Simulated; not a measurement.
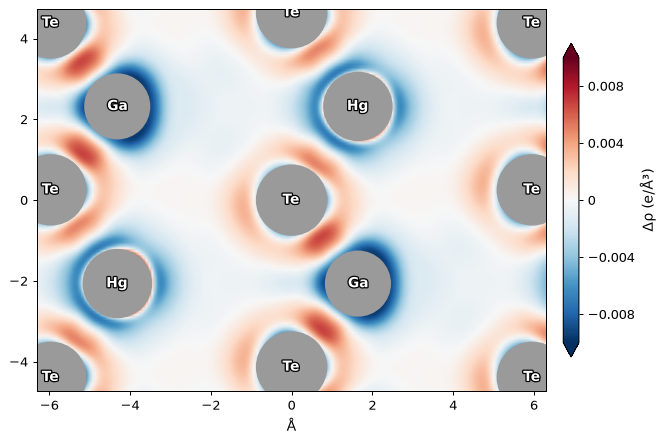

Ga2HgTe4: difference of two self-consistent densities at the same geometry, ρ(r2SCAN) − ρ(PBE), on the (11̄0) plane of the conventional cell. Grey discs cover the cores, where the PAW densities can't be compared. Cores are masked to 0.8 Å (Ga), 0.9 Å (Hg) and 0.9 Å (Te).

Space group I-4. Spin-orbit coupling, left out here, splits and shifts the levels of such heavy elements, by tenths of an eV up to several eV. The cell comes from a database of computed structures, not from a measurement.

Both runs: unnamed code, scalar-relativistic, plane waves and PAW, same cutoff, k-points and PAW files (made with PBE).

Q: What differs between the two levels of theory?

A: Against PBE, and outside the masked cores, the largest gain, 0.007 e/Å³, lies 1.2 Å from a tellurium nucleus and 1.5 Å from a gallium one, and the largest loss lies at the edge of the masked core of Ga. Bader charges are Ga +0.61, Hg +0.10 and Te −0.33 e with PBE and Ga +0.69, Hg +0.16 and Te −0.39 e with r2SCAN. At this volume the pressure is 1 GPa with PBE and 0 GPa with r2SCAN. The gap on the mesh is 0.76 eV with PBE and 1.11 eV with r2SCAN.

Run times: 87 s (r2SCAN) and 74 s (base cell), on 2 threads of Arm Neoverse V1, on a shared host.
